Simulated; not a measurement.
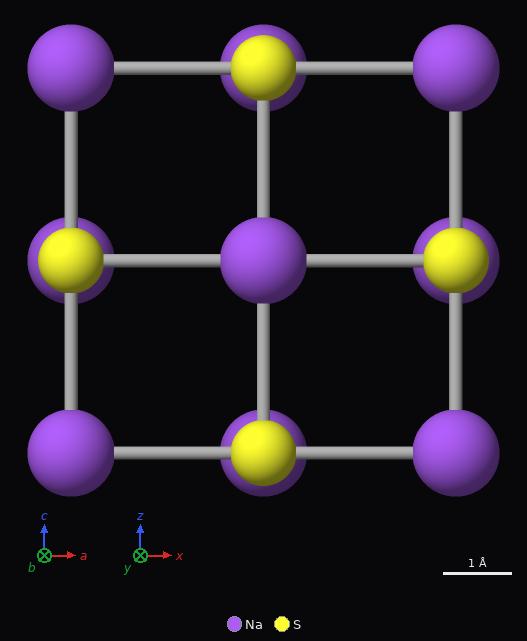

Energy scan for crystalline NaS (Fm-3m), in which the cell is strained in shear in the xz plane, with the atoms kept at their fractional coordinates. x, y and z are the Cartesian axes of the input. The picture shows the reference cell. A ball-and-stick model of the conventional cell (4 times the calculation's cell), seen along the b axis. Lengths and directions refer to the drawn axes.

Method: DFT PBE, scalar-relativistic, plane waves, PAW. Set-up: plane-wave cutoff 420 eV; k-point mesh 14 × 14 × 14; occupations gaussian; smearing width 0.15 eV; collinear spin. Energies (free energies at the smearing named) are counted from the cell as listed in its source, which wasn't relaxed.

```
Na S
1.0
     0.00000    2.86999    2.86999
     2.86999    0.00000    2.86999
     2.86999    2.86999    0.00000
Na S
1 1
Direct
  0.00000 0.00000 0.00000
  0.50000 0.50000 0.50000
```

**What energies does the calculation give (the strain: −0.060, −0.030, 0.000, 0.015, 0.045)?**

| engineering shear strain | energy change (meV/atom) |
| --- | --- |
| −0.060 | −2.40 |
| −0.030 | −0.63 |
| 0.000 | 0.00 |
| 0.015 | −0.16 |
| 0.045 | −1.39 |

Of the computed points the lowest is at the strain −0.06, −2.40 meV/atom. A local maximum lies at 0.00 (0.00 meV/atom). The energy is still falling at the end of the range, so the minimum along this coordinate lies there or beyond. At the ends of the scan the energy is −2.40 meV/atom (−0.06) and −1.39 meV/atom (0.045). The distortion takes the space group from Fm-3m to Immm. At the strain −0.06 the cell of the drawing goes a 5.740 → 5.743 Å, c 5.740 → 5.743 Å, β 90.0° → 93.4°.

As a plot:

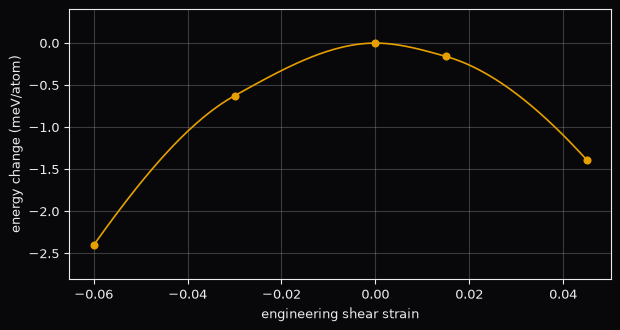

Run times: 5 of the runs behind this (PBE single point; inputs of 2 atoms) needed 5.2 to 23 s of wall time each (median 21 s), on one thread (processor not recorded). The program was a development build.
